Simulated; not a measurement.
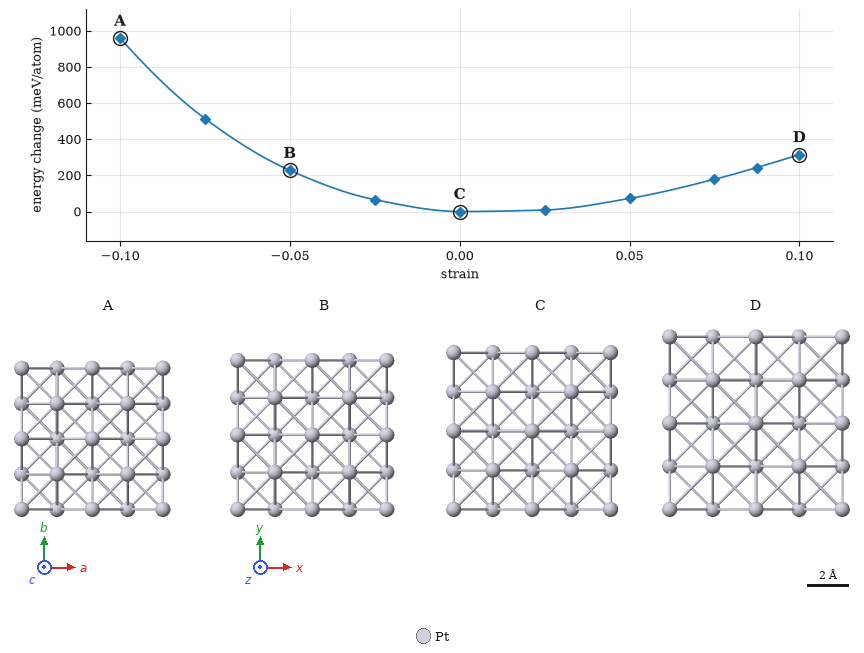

A scan of crystalline Pt (Fm-3m): the cell is strained equally along x and y, with the atoms kept at their fractional coordinates. x, y and z are the Cartesian axes of the input. The lettered frames are marked on the plot. Style: ball-and-stick. Shown: the conventional cell (4 times the calculation's cell), repeated 2 × 2 × 2 with one cell outlined, along the c axis. Lengths and directions refer to the drawn axes.

The calculation used DFT r2SCAN, scalar-relativistic, plane waves, PAW. Settings: plane-wave cutoff 500 eV; k-point mesh 20 × 20 × 20; occupations gaussian; smearing width 0.15 eV; no spin polarisation. Energies (free energies at the smearing named) are counted from the cell as listed in its source, which wasn't relaxed.

Question: What does the scan show?

Answer: The lowest computed point lies at the strain 0.00 (0 meV/atom). At the ends of the scan the energy is 959 meV/atom (−0.10) and 315 meV/atom (0.10). The unrelaxed reference is under a pressure of 5.4 GPa, which tilts the curve. The distortion takes the space group from Fm-3m to I4/mmm. At the strain −0.10 the cell of the drawing goes a 3.916 → 3.524 Å, b 3.916 → 3.524 Å.

The computed points:

```
 strain  energy change (meV/atom)
−0.1000                       959
−0.0750                       514
−0.0500                       228
−0.0250                        66
 0.0000                         0
 0.0250                         8
 0.0500                        72
 0.0750                       178
 0.0875                       243
 0.1000                       315
```

Cost: 10 of the runs behind this (r2SCAN single point) took 6.5 to 38 s of wall time each (median 25 s), on one thread of Intel Xeon Platinum 8259CL (Skylake/Cascade Lake) or Intel Xeon at 2.5 GHz (Skylake/Cascade Lake). Launch command: `dft run input.yaml --threads 1 --pin off --max-ram 2560MiB --backend cpu --events-out ev --progress --plain --runs-dir out`. The hosts were shared with other jobs. The program was a development build.
